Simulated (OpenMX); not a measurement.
## A series of single points on CSO

System: CSO (R3m, 3 atoms in the cell).
Method: Kohn-Sham DFT of a periodic cell, PBE, spin-orbit coupling, OpenMX 2013 PBE set (OpenMX 3.8.5).

The 7 runs differ only in the geometry, by an even scaling of the cell at fixed fractional positions. The structure derives from a Materials Project entry.

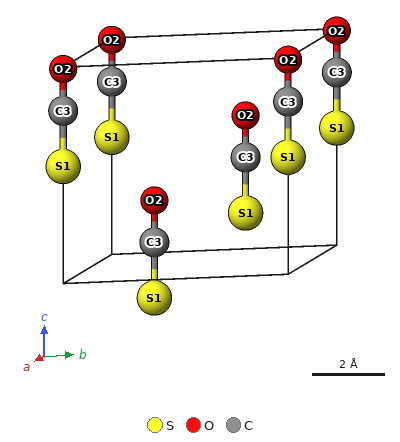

Figure 1. The structure of run 4 (ball-and-stick view of the cell 3 times as large as that of the calculation, set on its symmetry axes, seen slightly off an axis; atoms are numbered from 1 in the order of the input).

### Input of run 4
```
System.CurrrentDirectory             ./
System.Name                          CSO
DATA.PATH                            ./DFT_DATA13
level.of.stdout                      1
level.of.fileout                     0
Species.Number                       3
<Definition.of.Atomic.Species
  S   S7.0-s3p2d2f1          S_PBE13
  O   O6.0-s3p2d2            O_PBE13
  C   C6.0-s3p2d2            C_PBE13
Definition.of.Atomic.Species>

Atoms.Number                         3
Atoms.SpeciesAndCoordinates.Unit     FRAC
<Atoms.SpeciesAndCoordinates
    1  S     0.5410040000    0.5410040000    0.5410040000   3.230  2.770    64.78   20.39   64.78   20.39  0  off
    2  O     0.9914930000    0.9914930000    0.9914930000   3.000  3.000     0.00    0.00    0.00    0.00  0  off
    3  C     0.7977030000    0.7977030000    0.7977030000   2.000  2.000     0.00    0.00    0.00    0.00  0  off
Atoms.SpeciesAndCoordinates>

Atoms.UnitVectors.Unit               Ang
<Atoms.UnitVectors
     3.2939890256    1.9017854506    2.0235195782
    -3.2939890256    1.9017854506    2.0235195782
     0.0000000000   -3.8035709013    2.0235195782
Atoms.UnitVectors>

scf.XcType                           GGA-PBE
scf.SpinPolarization                 nc
scf.SpinOrbit.Coupling               on
scf.ElectronicTemperature            580.226
scf.energycutoff                     400.0
scf.maxIter                          100
scf.EigenvalueSolver                 band
scf.Kgrid                            5 5 5
scf.Mixing.Type                      rmm-diisk
scf.Init.Mixing.Weight               0.05
scf.Min.Mixing.Weight                0.001
scf.Max.Mixing.Weight                0.3
scf.Mixing.History                   25
scf.Mixing.StartPulay                8
scf.criterion                        1.0e-7
MD.Type                              nomd
```

Command:
```bash
openmx CSO.dat -nt 1 > CSO.std
```

Lattice vectors (Å) and fractional positions of run 4:
```
   3.293989    1.901785    2.023520
  -3.293989    1.901785    2.023520
   0.000000   -3.803571    2.023520
S   0.541004  0.541004  0.541004
O   0.991493  0.991493  0.991493
C   0.797703  0.797703  0.797703
```

Run 6 has the same physical settings and fractional positions; its lattice vectors (Å) are:
```
   3.337336    1.926812    2.050148
  -3.337336    1.926812    2.050148
   0.000000   -3.853624    2.050148
```

### Results, with one run withheld

| run | volume per atom (Å³) | free energy per atom, from the lowest run given (meV) | gap on the mesh (eV) |
| --- | --- | --- | --- |
| 1 | 23.831 | 31.72 | 5.20 |
| 2 | 24.338 | 16.85 | 5.14 |
| 3 | 24.845 | 6.90 | 5.08 |
| 4 | 25.353 | 1.44 | 5.02 |
| 5 | 25.860 | 0.00 | 4.96 |
| 6 | 26.367 | ? | ? |
| 7 | 26.874 | 7.85 | 4.85 |

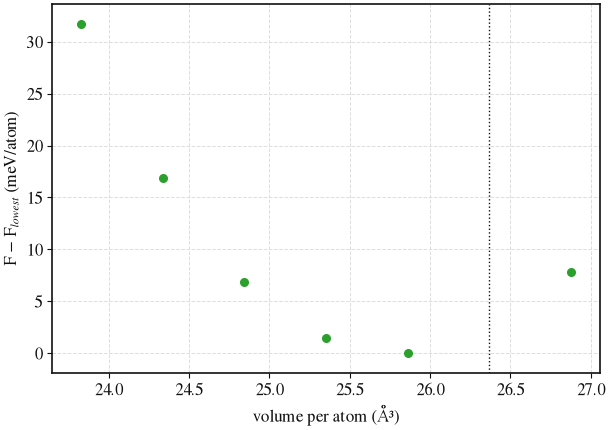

Figure 2. Free energy per atom of the runs given; the dotted line marks run 6.

What should run 6 give?

A cubic polynomial in V^(−2/3) (the Birch–Murnaghan form), fitted to the 6 runs given, misses them by at most 0.01 meV per atom. With x = V^(−2/3) − 0.11649 Å⁻², it reads F = 3.0901 + 3203.2 x + 8.2362e+05 x² − 1.8264e+05 x³ (meV per atom). At run 6 it gives 2.26 meV per atom, and the run itself gives 2.25. The fit has its minimum at 25.794 Å³ per atom, where V d²F/dV² gives 59.7 GPa. Cell shape and fractional positions are held, so this is the stiffness under even scaling; the relaxed bulk modulus wasn't computed and can be far lower in a crystal of layers, chains or molecules like this one. The gap on the mesh goes, without turning, from 5.20 eV in run 1 to 4.85 eV in run 7; run 6 has 4.91 eV. These are gaps of this functional on this mesh, which can miss the band edges; they aren't the measured gap.

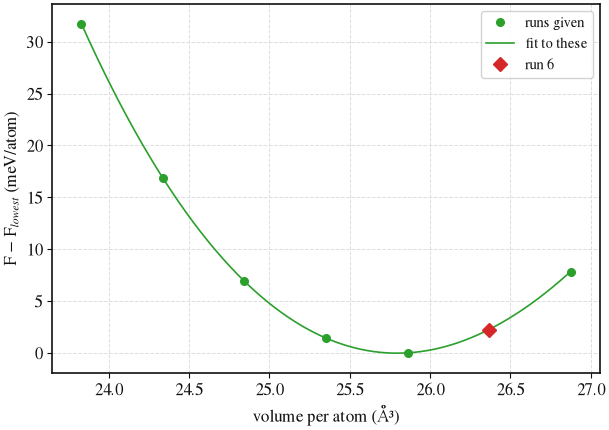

Figure 3. The fit and the withheld run.

### Some lines of the output (run 6)
```
[...]
  Cell_Volume =    533.792141956590 (Bohr^3)
        Total energy (Hartree) at MD = 1
   kloop=0
   kloop=1
   kloop=62
   kloop=124
```

Notes: With a small basis of atomic orbitals these values can differ much from converged plane-wave results.

Time and hardware: 7 timed runs behind this (PBE single point with spin-orbit coupling; inputs of 3 atoms) took 3.4 to 4.1 min of wall time each (median 3.7 min), on one thread of Arm Neoverse V1. The hosts were shared with other jobs.
